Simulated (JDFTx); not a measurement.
## Run report: GaN, wannier calculation

- system: GaN (2 atoms in the cell)
- method: Kohn-Sham DFT of a periodic cell, PBE, PseudoDojo-SR-PBE-0.5-standard, no spin polarisation (JDFTx 1.7.0 (patched build))

The structure derives from a Materials Project entry.

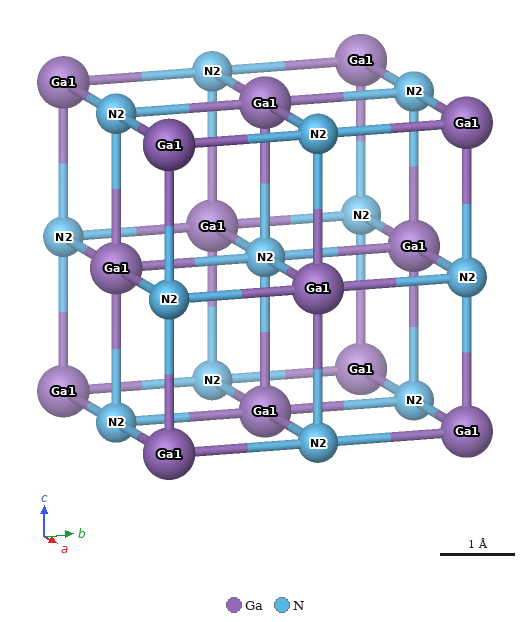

The structure (ball-and-stick view of the cell 4 times as large as that of the calculation, set on its symmetry axes, seen slightly off an axis; atoms are numbered from 1 in the order of the input). Near neighbours in the crystal (not all of them lie inside the picture): Ga has 6 N at 2.14 Å; N has 6 Ga at 2.14 Å.

## Input
```
lattice \
    0.0000000000     4.0350093617     4.0350093617 \
    4.0350093617     0.0000000000     4.0350093617 \
    4.0350093617     4.0350093617     0.0000000000
coords-type Cartesian
ion Ga     0.0000000000     0.0000000000     0.0000000000 1
ion N      4.0350093617     4.0350093617     4.0350093617 1

ion-species pseudo/Ga.upf
ion-species pseudo/N.upf
elec-cutoff 42 336
elec-ex-corr gga-PBE
kpoint-folding 4 4 4
elec-smearing Fermi 0.0018374661
elec-n-bands 15
forces-output-coords Cartesian

wannier-initial-state run.$VAR
wannier-dump-name wannier.$VAR
wannier localizationMeasure RealSpace bStart 6 saveWfnsRealSpace no
wannier-minimize nIterations 1000 energyDiffThreshold 1e-6
wannier-center Gaussian 0.5569 0.4847 0.5741 1.2
wannier-center Gaussian 0.3467 0.5142 0.4900 1.2
wannier-center Gaussian 0.6381 0.2859 0.5725 1.2
```

Machine: 1 thread of Arm Neoverse V2, 24 GiB of memory available, shared host.

Run as:
```bash
wannier -c 1 -i wannier.in -o wannier.out
```

## The program's output
```
*************** JDFTx 1.7.0 (patched build) ***************

Input parsed successfully to the following command list (including defaults):
[... the input with its defaults ...]

---------- Setting up symmetries ----------

Found 48 point-group symmetries of the bravais lattice
Found 48 space-group symmetries with basis
Applied RMS atom displacement 1.97484e-16 bohrs to make symmetries exact.

---------- Initializing the Grid ----------
R =
[            0      4.03501      4.03501  ]
[      4.03501            0      4.03501  ]
[      4.03501      4.03501            0  ]
unit cell volume = 131.39
G =
[  -0.778584   0.778584   0.778584  ]
[   0.778584  -0.778584   0.778584  ]
[   0.778584   0.778584  -0.778584  ]
Minimum fftbox size, Smin = [  48  48  48  ]
Chosen fftbox size, S = [  48  48  48  ]

---------- Initializing tighter grid for wavefunction operations ----------
R =
[            0      4.03501      4.03501  ]
[      4.03501            0      4.03501  ]
[      4.03501      4.03501            0  ]
unit cell volume = 131.39
G =
[  -0.778584   0.778584   0.778584  ]
[   0.778584  -0.778584   0.778584  ]
[   0.778584   0.778584  -0.778584  ]
Minimum fftbox size, Smin = [  36  36  36  ]
Chosen fftbox size, S = [  36  36  36  ]

---------- Exchange Correlation functional ----------
Initalized PBE GGA exchange.
Initalized PBE GGA correlation.

---------- Setting up pseudopotentials ----------
Width of ionic core gaussian charges (only for fluid interactions / plotting) set to 0

Reading pseudopotential file 'pseudo/Ga.upf':
  'Ga' pseudopotential, 'PBE' functional
  Generated using ONCVPSP code by D. R. Hamann
  13 valence electrons, 3 orbitals, 6 projectors, 1001 radial grid points, with lMax = 2
    3D    l: 2   occupation: 10.0   eigenvalue: -0.703915
    4S    l: 0   occupation:  2.0   eigenvalue: -0.328859
    4P    l: 1   occupation:  1.0   eigenvalue: -0.094784
  Core radius for overlap checks: 1.84 bohrs.

Reading pseudopotential file 'pseudo/N.upf':
  'N' pseudopotential, 'PBE' functional
  Generated using ONCVPSP code by D. R. Hamann
  5 valence electrons, 2 orbitals, 4 projectors, 1001 radial grid points, with lMax = 1
    2S    l: 0   occupation:  2.0   eigenvalue: -0.682907
    2P    l: 1   occupation:  3.0   eigenvalue: -0.260548
  Core radius for overlap checks: 1.31 bohrs.

Initialized 2 species with 2 total atoms.

Folded 1 k-points by 4x4x4 to 64 k-points.

---------- Setting up k-points, bands, fillings ----------
Reduced to 8 k-points under symmetry.
Computing the number of bands and number of electrons
Reading initial fillings from 'run.fillings'.
nElectrons:  18.000000   nBands: 15   nStates: 8

----- Setting up reduced wavefunction bases (one per k-point) -----
average nbasis = 1707.297 , ideal nbasis = 1708.172

---------- Setting up ewald sum ----------
Optimum gaussian width for ewald sums = 1.832631 bohr.
Real space sum over 1331 unit cells with max indices [  5  5  5  ]
Reciprocal space sum over 2197 terms with max indices [  6  6  6  ]

---------- Allocating electronic variables ----------
Reading eigenvalues from 'run.eigenvals'.
Initializing wave functions:  reading from 'run.wfns'

----- Initializing Supercell corresponding to k-point mesh -----
Lattice vector linear combinations in supercell:
[   4   0   0  ]
[   0   4   0  ]
[   0   0   4  ]
Supercell lattice vectors:
[  0  16.14  16.14  ]
[  16.14  0  16.14  ]
[  16.14  16.14  0  ]

---------- Initializing Wannier Function solver ----------

---------- Initializing supercell grid for Wannier functions ----------
R =
[            0        16.14        16.14  ]
[        16.14            0        16.14  ]
[        16.14        16.14            0  ]
unit cell volume = 8408.99
G =
[  -0.194646   0.194646   0.194646  ]
[   0.194646  -0.194646   0.194646  ]
[   0.194646   0.194646  -0.194646  ]
Minimum fftbox size, Smin = [  68  68  68  ]
Chosen fftbox size, S = [  70  70  70  ]
Constructing Wigner-Seitz cell: 12 faces (12 quadrilaterals, 0 hexagons)
nbasis = 2277 for k = [   0.000   0.000   0.000  ]
nbasis = 109267 for k = [   0.000   0.000   0.000  ]

WannierMinimize: Iter:   0  Omega:  1.094561504648426e+02  |grad|_K:  7.123e+00
WannierMinimize: Iter:   1  Omega:  1.025572056453518e+02  |grad|_K:  9.610e+00  alpha:  1.000e+00  linmin:  5.917e-01
WannierMinimize: Iter:   2  Omega:  8.765545568119495e+01  |grad|_K:  3.473e+00  alpha:  1.000e+00  linmin: -3.833e-01
WannierMinimize: Iter:   3  Omega:  8.322916587897552e+01  |grad|_K:  3.115e+00  alpha:  1.000e+00  linmin: -6.686e-01
WannierMinimize: Iter:   4  Omega:  7.904819713858993e+01  |grad|_K:  6.818e+00  alpha:  1.000e+00  linmin:  2.761e-01
WannierMinimize: Iter:   5  Omega:  7.171201614668345e+01  |grad|_K:  4.395e+00  alpha:  1.000e+00  linmin: -6.503e-01
WannierMinimize: Iter:   6  Omega:  6.585820515666734e+01  |grad|_K:  4.363e+00  alpha:  1.000e+00  linmin:  2.190e-01
WannierMinimize: Iter:   7  Omega:  6.279785431504169e+01  |grad|_K:  3.711e+00  alpha:  1.000e+00  linmin:  1.719e-01
WannierMinimize: Iter:   8  Omega:  5.885513267951865e+01  |grad|_K:  2.977e+00  alpha:  1.000e+00  linmin: -4.468e-01
WannierMinimize: Iter:   9  Omega:  5.740412485596795e+01  |grad|_K:  4.717e+00  alpha:  1.000e+00  linmin:  4.004e-01
[... 19 further cycles ...]
WannierMinimize: Iter:  29  Omega:  2.004376490142550e+01  |grad|_K:  1.431e-01  alpha:  1.000e+00  linmin: -4.311e-01
WannierMinimize: Iter:  30  Omega:  2.003971244954479e+01  |grad|_K:  7.164e-02  alpha:  1.000e+00  linmin:  1.862e-02
WannierMinimize: Iter:  31  Omega:  2.003909209503657e+01  |grad|_K:  3.937e-02  alpha:  1.000e+00  linmin:  3.588e-01
WannierMinimize: Iter:  32  Omega:  2.003894557671008e+01  |grad|_K:  1.125e-02  alpha:  1.000e+00  linmin: -3.417e-01
WannierMinimize: Iter:  33  Omega:  2.003892581561401e+01  |grad|_K:  6.819e-03  alpha:  1.000e+00  linmin: -3.112e-01
WannierMinimize: Iter:  34  Omega:  2.003891520170292e+01  |grad|_K:  4.708e-03  alpha:  1.000e+00  linmin: -2.978e-01
WannierMinimize: Iter:  35  Omega:  2.003891102972116e+01  |grad|_K:  3.942e-03  alpha:  1.000e+00  linmin:  2.859e-01
WannierMinimize: Iter:  36  Omega:  2.003890965563652e+01  |grad|_K:  2.980e-03  alpha:  1.000e+00  linmin:  4.862e-01
WannierMinimize: Iter:  37  Omega:  2.003890893266180e+01  |grad|_K:  1.058e-03  alpha:  1.000e+00  linmin: -3.115e-01
WannierMinimize: Iter:  38  Omega:  2.003890868396969e+01  |grad|_K:  9.880e-04  alpha:  1.000e+00  linmin: -8.554e-01
WannierMinimize: Converged (|Delta Omega|<1.000000e-06 for 2 iters).

Optimum spread:
	Omega:  2.003890868396969e+01
	OmegaI: 1.952182195359396e+01

Centers in cartesian coords:
	[ 0.00531037 4.01773 0.00957446 ] spread: 6.69275 bohr^2
	[ 0.000737257 4.02141 -0.00344801 ] spread: 6.66615 bohr^2
	[ 4.01774 -4.11987e-05 0.00534663 ] spread: 6.68002 bohr^2
Dumping 'wannier.mlwfH' ... done. Relative discarded imaginary part: 1.235744e-02
Done!
```

## Results in brief

| quantity | value |
| --- | --- |
| outcome | converged |
| space group (tolerance 0.01 Å) | Fm-3m (225) |
| wall time | 4.4 s |
| peak memory | 0.08 GiB |

## Remarks

Points of doubt noted for this run: coarse mesh; may be a local minimum. The k-point mesh may be coarse for a cell of this size, so the results may not be converged.
